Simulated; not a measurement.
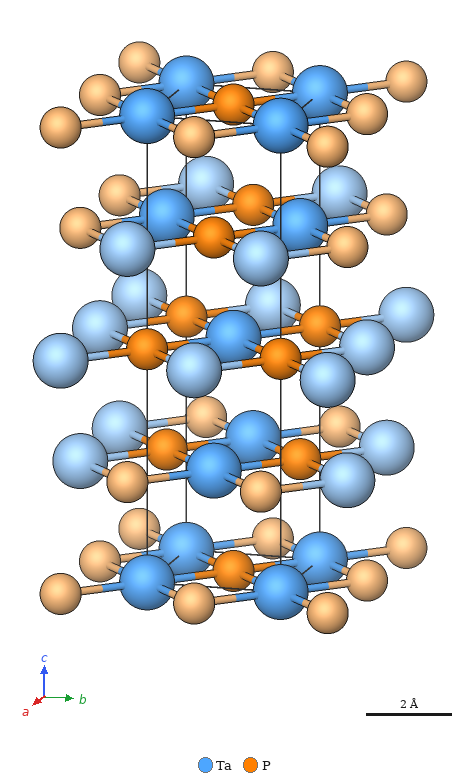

*The structure (ball-and-stick view of the cell 2 times as large as that of the calculation, set on its symmetry axes, seen slightly off an axis; neighbours outside the cell are drawn fainter). An atom can appear more than once, as a periodic image.*

Near neighbours in the periodic cell (some may lie outside the picture): Ta has 4 P at 2.33 Å; P has 4 Ta at 2.33 Å.

# Single-point calculation of TaP

- system: TaP (I4₁/amd, 4 atoms in the cell)
- method: DFT, PBEsol, all-electron PAW with datasets made for the crystal, scalar-relativistic

The structure derives from an entry of the Crystallography Open Database. It belongs to a series of runs on one base structure; here: equal xx and yy strain of -1 %, crystal datasets.

Input
```yaml
crystal:
  lattice:
    - [-1.64835, 1.64835, 5.695]
    - [1.64835, -1.64835, 5.695]
    - [1.64835, 1.64835, -5.695]
  atoms:
    - { symbol: Ta, position: [0.0, 0.0, 0.0] }
    - { symbol: Ta, position: [0.75, 0.25, 0.5] }
    - { symbol: P, position: [0.5, 0.5, 0.0] }
    - { symbol: P, position: [0.25, 0.75, 0.5] }
kpoints:
  mp_grid: { grid: [17, 17, 17] }
scf:
  occupations: { method: fermi_dirac, width: 0.05 }
hamiltonian:
  xc: pbesol
  pseudopotentials: { kind: all_electron, datasets: crystal }
output:
  forces: true
  stress: true
  eigenvalues: true
  efg: { contact_densities: true }
```

Launched with:
```bash
dft run input.yaml --threads 1 --pin off --max-ram 4096MiB --backend cpu --events-out ev --progress --plain --runs-dir out
```

The program's output
```
basis.fft_grid_basis auto: the FFT boxes are laid along the combinations [[1, 0, 1], [0, 1, 1], [0, 0, 1]] of the cell's own vectors, 3.297, 3.297 and 6.154 Å long. The dense box has 24×24×45 points. Along the cell's own vectors, as sized, it would have 45×45×45, 3.52 times as many. Of the 16 symmetry operations that the crystal satisfies within crystal.symmetry.tolerance (time reversal apart; of a slab, those that keep its plane) the dense box along the cell's own vectors carries 16, and the one as laid loses 12 of those. basis.fft_grid_basis: typed keeps the cell's own vectors: state it where this run's energies or levels are differenced outside the engine with another run's, or held beside a run that keeps those vectors.
hamiltonian.pseudopotentials.datasets: crystal makes datasets for this crystal and solves the spheres of its atoms anew in each pass: cutoff 420.0 eV, the density's 1680.0 eV; recipe 40c7b42f7983.33, for an error of 0.50 meV an atom under PBE, 2.0 meV for the cell; an energy difference from a run of another recipe may be off by several times the error for the cell, under r2SCAN by more, where some 0.1 meV an atom stays at smaller errors; P in spheres of 0.953 Å, 5 of its electrons in bands, 8 on its site; Ta in spheres of 1.376 Å, 27 of its electrons in bands; only band paths and densities of states list, in semicore columns, the levels of the semicore shells that are solved separately: 2s of P, 2p of P
band count auto-derived: 43 (N_el = 64.0; filled up to band 32; 39 by the electrons, moments and atoms)
Ta: output.efg is read without spin–orbit coupling, which moves field gradients at and beside such atoms by some per cent and up to a factor of two; PAW files take it under magnetization.noncollinear and magnetization.spin_orbit
Engine: dft, aarch64-unknown-linux-gnu
Pseudopotentials: kind: all_electron
Pseudopotential: Ta, paw, valence charge 27, recommended cutoff 420 eV (normal), crystal/all_electron/pbesol/scalar/gaussian/Ta, Koelling and Harmon's equation, gaussian nucleus
Pseudopotential: P, paw, valence charge 13, recommended cutoff 420 eV (normal), crystal/all_electron/pbesol/scalar/gaussian/P, Koelling and Harmon's equation, gaussian nucleus
Functional definition: PBEsol
  exchange = pbesol_x
  correlation = pbesol_c
Error: memory limit exceeded: the `scf loop` phase needs 5.06 GiB against the run's memory maximum of 4.00 GiB; largest carriers: site augmentations 4.00 GiB, ion tables 0.36 GiB, wavefunctions 0.31 GiB, unmodelled-tail allowance 0.28 GiB, density mixer 0.03 GiB; this run sums exchange and correlation above basis.xc_grid: 1 (its plan line states the level, which a resume's fixed deck keeps): xc box scratch, where this phase holds it, is freed by typing basis.xc_grid: 1 where that is served, the dense box, on which forces and the stress change with where the atoms sit on the grid; above 1 it holds sets of fields, each of the dense FFT grid's size, one where xc_sum_sets_ram_shed is told, and more where that grid is small for the threads, which a lower --threads can ease, or where more sets divide its points along the first axis more evenly among the threads; basis.xc_grid: 2 can take less where it holds more than four sets; beside a kernel that the sum folds it holds no such fields, which stand under nonlocal-correlation fold; on files that bring a core charge a lower level frees more under converged xc re-evaluation or converged xc re-evaluation excess, where this phase holds it, and far more under ion tables or, behind the SCF, source scf tables, which hold that charge on the exchange–correlation grid, the cube of the level in points for each point of the dense grid (where the key is left out runs that use forces, runs that use the stress, dielectric runs by a finite field, finite-displacement phonons, runs of phonons.displacement_patterns under a GGA or a meta-GGA, phonons by method: dfpt, dielectric runs by the response, runs on support functions, runs on PAW files under a meta-GGA or a hybrid on one, runs at kind: all_electron or under a hybrid on a GGA, runs under a text's formulas of a gradient, and runs on PAW files that evaluate rPW86 or Becke's exchange or LYP's correlation can take a finer level, which can go by the root key accuracy; a number is taken as typed; a frozen pass over a finer state takes that state's level too); a lower level also moves a phonon response's frequencies, a U that a linear-response series measures and a field's Born charges, by the response (dielectric, § Limitations, in the input reference) or by a finite field; with basis.ecutrho_ratio left out a phonons.method: dfpt run under a GGA can take a denser grid at level 1, and more memory; under checkpoint.post_process_only, output.atomic_orbital_hamiltonian's pass stands at its saved state's level: that level is lowered only in the run that saves the state, and a lower --threads takes less chiefly on a dense grid that is small for the threads; these 43 bands are the automatic count; the count by the electrons, moments and atoms is 39; an scf.n_extra_bands on which a cell solves 39 bands in all can need less memory (or more, where it leaves more of the atoms' orbitals to be made) and can leave out the levels over it with their charge, which can shift the free energy and, with no warning, what is differenced from one; wavefunction blocks cannot be spilled: a run that solves its atoms' spheres anew in each pass reads every wavefunction block at once
with nothing else changed it takes a maximum of at least 5.07 GiB, with nothing to spare, and 5.58 GiB leaves up to a tenth: --max-ram 5.58GiB where that set the maximum, else more of the term that did, and with no share typed, where 5.58 GiB is over 0.88 of the host's memory or its container's limit, a share of 0.88 or more that holds the maximum too (--max-ram-frac F), where one does; The budget is ten elevenths of this run's memory maximum, which was set by `override`, `--max-ram`. Only more of that lifts it, as far as the next of its terms, where there is one: `probe`, the memory found free on the host or within its container's limit (plus what this process already holds); `hard-limit-fraction`, `--max-ram-frac`'s share of the host's memory or its container's limit, at most the whole. Or run on fewer --threads (every phase holds memory for each worker), or reduce the deck (k-points, bands, cutoff, basis.xc_grid; a resume cannot: its deck is fixed); --dry-run prints the memory plan (there is none under scf.eigensolver.kind: dense, nor of a phonons: deck that is refused for the q-mesh of its integrals; under relax.cell it leaves out what runs after the relaxation; the manual's page Python interface lists what else it leaves out, under The engine at run.memory_plan())
```

What the run reported

- outcome: refused by the program
- space group (tolerance 0.01 Å): I4₁/amd (141)
- hardware: 1 thread of Arm Neoverse V1, 112 GiB of memory available, shared host

Diagnosis

The program refused the input: “memory limit exceeded: the `scf loop` phase needs 5.06 GiB against the run's memory maximum of 4.00 GiB; largest carriers: site augmentations 4.00 GiB, ion tables 0.36 GiB, wavefunctions 0.31 GiB, unmodelled-tail allowance 0.28 GiB, density mixer 0.03 GiB …”

Time and hardware: the run behind this (4 atoms in its input) lasted 1.1 s of wall time on one thread of Arm Neoverse V1. The machine was shared with other jobs. The program was a development build.
